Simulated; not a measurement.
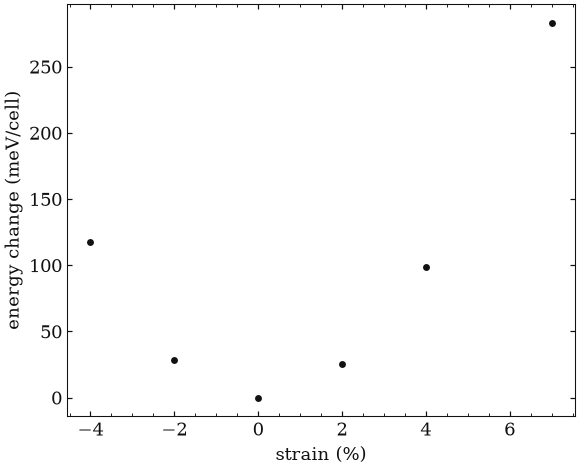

The figure shows the energy change against strain for HfSeS (a slab or sheet, periodic in two directions).

Structure:
```yaml
crystal:
  lattice:
    - [3.67540, 0.00000, 0.00000]
    - [-1.83770, 3.18300, 0.00000]
    - [0.00000, 0.00000, 32.07960]
  atoms:
    - { symbol: S, position: [0.33333, 0.66667, 0.45271] }
    - { symbol: Hf, position: [0.66667, 0.33333, 0.49638] }
    - { symbol: Se, position: [0.00000, 0.00000, 0.54734] }
```

How it was computed, with an electronic-structure code: a free-standing sheet under strain in its plane, atoms relaxed at each strain, energy counts from the given unstrained cell, the sheet is isolated along c, plane waves with PAW datasets, Γ-centred k mesh. Level: PBE with D3(BJ), no spin polarisation.

```tsv
setting	value
wave cutoff	420 eV
k mesh	9×9×1
occupations	Gaussian
smearing width	0.02 eV
boundary	isolated
strain kind	biaxial
```

Is the given structure stable along this path?

Answer. Yes: the energy rises on both sides of the starting structure, which is therefore a minimum along this path.

Keep in mind: a crossing between the sampled k points may be missed; odd k mesh can miss points on the zone edge; xc potential rough in thin density.

The computed values:

```tsv
strain (%)	energy change (meV/cell)
-4	117
-2	28
0	0
2	26
4	98
7	283
```

Wall time of the runs with 3 atoms in the input: PBE+D3(BJ) relaxation (5 runs), 39 to 53 s each on one thread; PBE+D3(BJ) cell relaxation, 46 s on 2 threads. The processor wasn't recorded. Launch command of the longest: `dft run input.yaml --threads 1 --pin off --max-ram 3072MiB --backend cpu --events-out ev --progress --plain --runs-dir out`. This isn't a like-for-like benchmark. The program was a development build.
